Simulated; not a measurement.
System: BaO₂.

Input

```
crystal:
  lattice:
    - [-1.8619256903, 1.8619256903, 3.3405858833]
    - [1.8619256903, -1.8619256903, 3.3405858833]
    - [1.8619256903, 1.8619256903, -3.3405858833]
  atoms:
    - { symbol: Ba, position: [0.0, 0.0, 0.0] }
    - { symbol: O, position: [0.3902069111, 0.3902069111, 0.0] }
    - { symbol: O, position: [0.6097930889, 0.6097930889, 0.0] }
basis:
  ecutwfc: 420
kpoints:
  mp_grid: { grid: [10, 10, 10] }
hamiltonian:
  xc: pbe
scf:
  occupations: { method: gaussian, width: 0.02 }
output:
  forces: true
  stress: true
  eigenvalues: true
  write_density: true
  write_potential: true
  elf: true
  volumetric_format: npy
relax:
  adjacent_minimum: "off"
  f_tol: 0.01
  max_steps: 30
  cell: { stress_tol: 0.1, fix: [volume] }
```

Launched as:

```sh
dft run input.yaml --threads 1 --pin off --max-ram 2560MiB --backend cpu --events-out ev --progress --plain --runs-dir out
```

Below, planes, directions and counts refer to the conventional cell (a = 3.73 Å, b = 3.73 Å, c = 6.67 Å, α = 90.00°, β = 90.00°, γ = 90.00°).

The fields are those of the relaxed geometry.

Space group I4/mmm; changed on purpose from its base cell (volume × 0.91, shape and atoms relaxed); computed pressure about 8 GPa in this cell.

Level of theory: DFT PBE, scalar-relativistic, plane waves, PAW.

### Predict the valence pseudo-density and electron localisation function between the atoms.

O–O (1.48 Å): ρ is about 1.7 e/Å³ halfway; the ELF peaks at about 0.70 between the atoms.
Ba–O (2.60 Å): the density is about 0.28 e/Å³ at the midpoint, with its minimum of 0.22 e/Å³ about 1.5 Å from Ba; the ELF is about 0.20 at the midpoint and 0.05 at its lowest between the atoms (a closed-shell, largely ionic contact).

### Does the calculation give a band gap?

It is gapped, with a Kohn–Sham gap of 2.3 eV on the k-point mesh, an upper bound to the gap of this method.

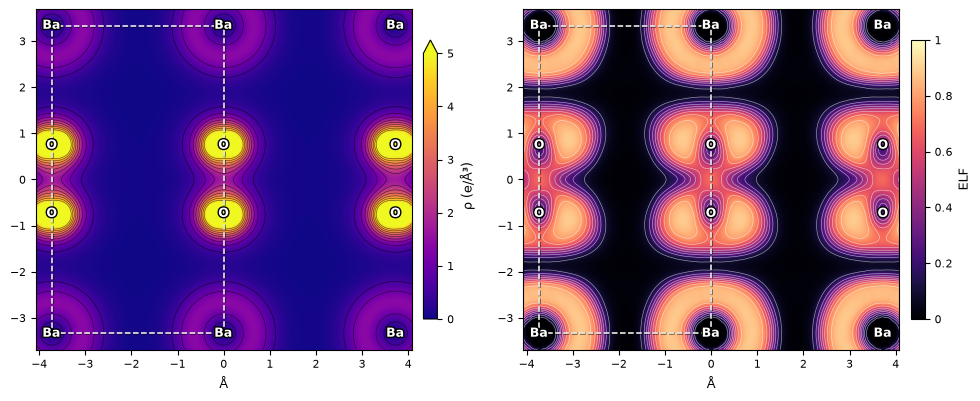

Computed valence pseudo-density and electron localisation function on the (010) plane of the conventional cell, in this order. 

The density is the valence pseudo-density of a PAW calculation; it isn't the true density close to the nuclei.

Time and hardware: the PBE fixed-volume relaxation behind this (3 atoms in its input) took 16 s on one thread of Intel Xeon 6975P-C (Granite Rapids). The host was shared, and the program was a development build.
